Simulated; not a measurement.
Input of the run:

```
crystal:
  lattice:
    - [-1.9589460133, 1.9589460133, 2.9686463527]
    - [1.9589460133, -1.9589460133, 2.9686463527]
    - [1.9589460133, 1.9589460133, -2.9686463527]
  atoms:
    - { symbol: C, position: [0.75, 0.25, 0.5] }
    - { symbol: C, position: [0.0, 0.0, 0.0] }
    - { symbol: O, position: [0.707769775, 0.125, 0.082769775] }
    - { symbol: O, position: [0.042230225, 0.625, 0.917230225] }
    - { symbol: O, position: [0.375, 0.292230225, 0.417230225] }
    - { symbol: O, position: [0.875, 0.957769775, 0.582769775] }
basis:
  ecutwfc: 420
kpoints:
  mp_grid: { grid: [8, 8, 8] }
  band_path:
    path:
      - [[0.0, 0.0, 0.0], [0.0, 0.0, 0.5], [0.25, 0.25, 0.25], [0.0, 0.5, 0.0], [0.0, 0.0, 0.0], [0.5, 0.5, -0.5], [0.35885992, 0.64114008, -0.35885992]]
      - [[-0.35885992, 0.35885992, 0.35885992], [0.0, 0.0, 0.0]]
      - [[0.0, 0.0, 0.5], [-0.21771984, 0.21771984, 0.5]]
      - [[0.5, 0.5, -0.21771984], [0.5, 0.5, -0.5]]
    npoints: 14
hamiltonian:
  xc: pbesol
scf:
  occupations: { method: gaussian, width: 0.02 }
  n_extra_bands: 15
output:
  forces: true
  stress: true
  eigenvalues: true
  populations: true
  dos: { projected: true, de: 0.02, nscf_kmesh: { grid: [12, 12, 12] } }
  bader: true
  write_density: true
  write_potential: true
  elf: true
  volumetric_format: npy
```

Run as:
```bash
dft run input.yaml --threads 2 --pin off --max-ram 5120MiB --backend cpu --events-out ev --progress --plain --runs-dir out
```

What does the calculation give for the electronic structure? The path is Γ–X–P–N–Γ–M–S|S0–Γ|X–R|G–M.

An insulator. The gap along this path is 7.65 eV and indirect, from the valence-band top at N to the conduction-band bottom at Γ; the smallest direct gap is 8.07 eV, at Γ. The top valence level at N is a single band, not degenerate (spin aside). The top valence band spans 0.8 eV and the lowest conduction band 1.6 eV. The direct gaps are 8.98 eV at M, 9.65 eV at X and 8.07 eV at Γ.

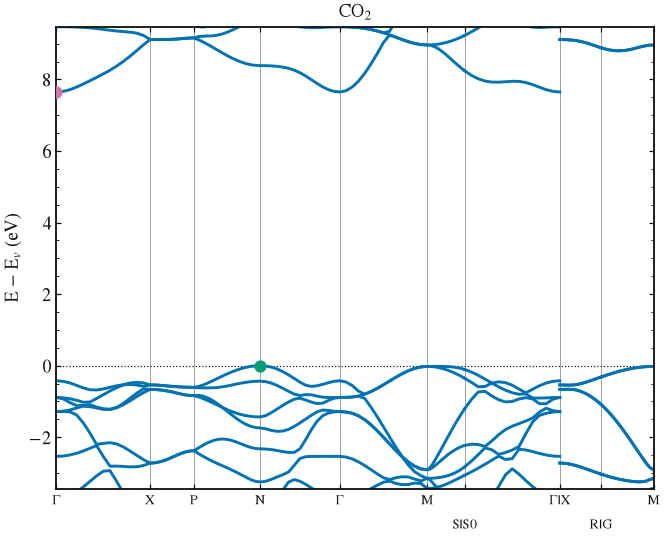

Band structure. Energies are counted from the top of the valence band.

A run of the PBEsol single point behind this (6 atoms in its input) took 51 s (wall time) on 2 threads of Intel Xeon Platinum 8259CL (Skylake/Cascade Lake), with a peak memory of 0.46 GiB. The host was shared, so the time is rough. The program was a development build.
